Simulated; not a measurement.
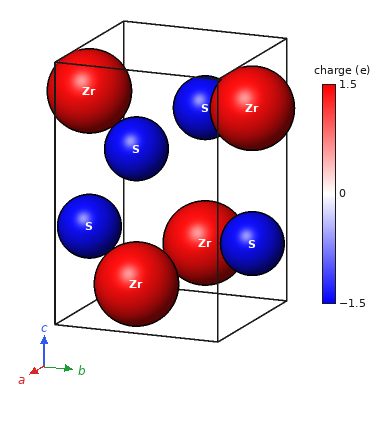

Structure drawing (spheres-only), viewed slightly off an axis. The wireframe shows the simulation cell. The atoms of this ZrS cell are coloured by their Bader charge.

Electronic-structure method: unnamed code, DFT PBE, scalar-relativistic, plane waves, PAW. Parameters: plane waves up to 420 eV, k-point mesh 12×12×8, Gaussian smearing of 0.1 eV, no spin polarisation.

Which element is the most positive, and which the most negative?

Most positive: Zr; most negative: S. Charges: about Zr +1.4 e; S -1.4 e.

The cell started as a structure as deposited in the Crystallography Open Database. Earlier steps of the study may have refined or changed the cell and positions. A calculation with the program used it as input.

Time and hardware: the PBE single point behind this (4 atoms in its input) took 52 s on one thread (processor not recorded). The program was a development build.
